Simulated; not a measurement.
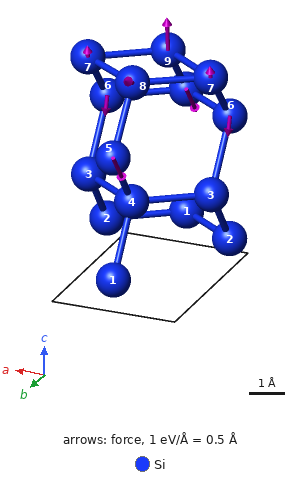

Starting geometry of a slab of composition Si (cut from the Fd-3m phase) with the computed forces as purple arrows. A ball-and-stick model of the cell of the calculation, outlined in the plane, without the vacuum, seen from a free direction.

Case: Si put at a hollow Si-Si-Si site. The slab is the (1 1 0) face of Si with Si on it. 4 atoms are held fixed.

All numbers below come from DFT PBEsol, scalar-relativistic, plane waves, PAW.

Input file:
```yaml
crystal:
  lattice:
    - [3.8417168286, 0.0, 0.0]
    - [0.0, 5.4330080418, 0.0]
    - [0.0, 0.0, 24.7625752429]
  atoms:
    - { symbol: Si, position: [0.5, 0.0, 0.3432599363] }
    - { symbol: Si, position: [0.0, 0.25, 0.3432599363] }
    - { symbol: Si, position: [0.0, 0.5, 0.4208309642] }
    - { symbol: Si, position: [0.5, 0.75, 0.4208309642] }
    - { symbol: Si, position: [0.5, 0.0046465373, 0.4984925577] }
    - { symbol: Si, position: [0.0, 0.2453534627, 0.4984925577] }
    - { symbol: Si, position: [0.0, 0.5106580662, 0.5707854222] }
    - { symbol: Si, position: [0.5, 0.7393419338, 0.5707854222] }
    - { symbol: Si, position: [0.5, 0.2535526887, 0.5699777517], spin: 2.0 }
basis:
  ecutwfc: 420
kpoints:
  mp_grid: { grid: [8, 6, 1] }
hamiltonian:
  xc: pbesol
scf:
  occupations: { method: gaussian, width: 0.05 }
output:
  forces: true
  eigenvalues: true
  populations: true
  write_density: true
  write_potential: true
  elf: true
  volumetric_format: npy
magnetization:
  spin_polarized: true
relax:
  adjacent_minimum: "off"
  f_tol: 0.03
  max_steps: 70
  constraints: [{ sites: [0, 1, 2, 3] }]
efield:
  axis: 3
  dipole_correction: true
  ramp_width: 0.04
```

Run as
```bash
dft run input.yaml --threads 2 --pin off --max-ram 5120MiB --backend cpu --events-out ev --progress --plain --runs-dir out
```

> What follows when this structure is relaxed?

It isn't relaxed: the largest force vector, on Si5, is 2.57 eV/Å. The final displacements follow the starting forces only in part (cosine between the two patterns 0.48). After 7 accepted moves (8 points after the start) the energy has fallen by 1.081 eV per cell of the calculation. Largest force component left free by the constraints: 2.1 eV/Å at the start, 0.017 eV/Å at the end. 1 step only repeated the SCF at the same geometry. Si9 moves most: 0.82 Å at 34° to the normal (+c side). The lattice vectors keep their values. Some distances before and after: Si6–Si9 2.612 → 3.148 Å, Si8–Si9 2.639 → 3.153 Å, Si8–Si9 (another image) 2.794 → 2.350 Å, Si5–Si9 2.228 → 2.602 Å. Among the angles between lasting bonds that change: Si8–Si5–Si9 76.2° → 55.6°, Si5–Si9–Si7 111.3° → 95.6°, Si8–Si7–Si8 114.2° → 102.0°. The program noted that the starting moments weren't kept. Cost: 3.7 min on 2 threads of Intel(R) Xeon(R) 6975P-C (Granite Rapids), with other jobs on the host, peak memory 1 GiB.

Limits of the set-up: the periodic images lie only 3.8 Å apart, so the values are limited by the cell's size.
